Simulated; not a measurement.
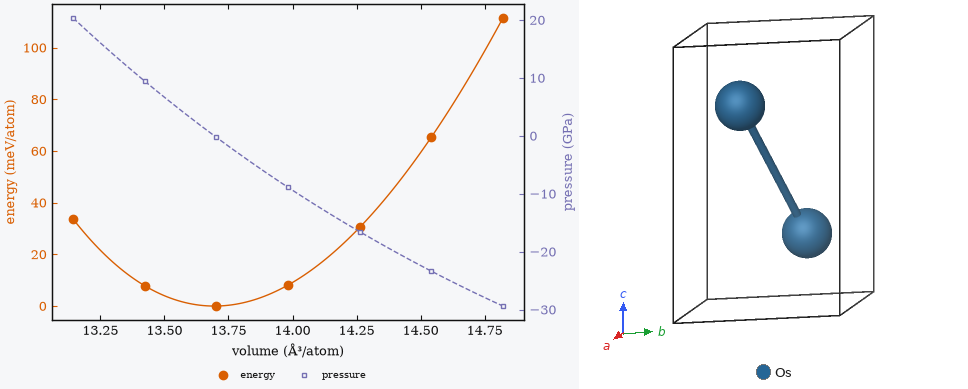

The plot gives the computed energy and pressure against volume for Os, space group P6_3/mmc (No. 194). The conventional cell is drawn beside the plot.

Structure:
```yaml
crystal:
  lattice:
    - [2.73410, 0.00000, 0.00000]
    - [-1.36705, 2.36780, 0.00000]
    - [0.00000, 0.00000, 4.31970]
  atoms:
    - { symbol: Os, position: [0.66667, 0.33333, 0.75000] }
    - { symbol: Os, position: [0.33333, 0.66667, 0.25000] }
```

Calculation: plane-wave DFT, no spin polarisation; energies at scaled volumes of the given cell, shape and fractions fixed, counted from the fit's minimum, third-order Birch-Murnaghan fit. Level: SVWN5.

| setting | value |
| --- | --- |
| k mesh | 11×11×6 |
| occupations | Fermi–Dirac |
| smearing width | 0.05 eV |
| potentials | built-in PAW |
| wave cutoff | 420 eV |
| density cutoff | 1680 eV |

Q: What equilibrium volume and bulk modulus follow from the curve?

A: A third-order Birch–Murnaghan fit gives V0 = 13.70 Å³/atom, B0 = 449 GPa and B′ = 4.8.

Q: How does the pressure vary with volume?

A: It falls from 20.36 GPa at volume 13.14 Å³/atom to −29.38 GPa at 14.82 Å³/atom, and changes sign near 13.70 Å³/atom.

Limits of the calculation: the atomic fractions, and in a volume scan the shape, are frozen while scaling, which makes layered, chain and framework solids too stiff.

Cost: the SVWN5 equation of state behind this (2 atoms in its input) needed 6.4 s on 2 threads of Arm Neoverse V2. The host was shared with other jobs. The program was a development build.
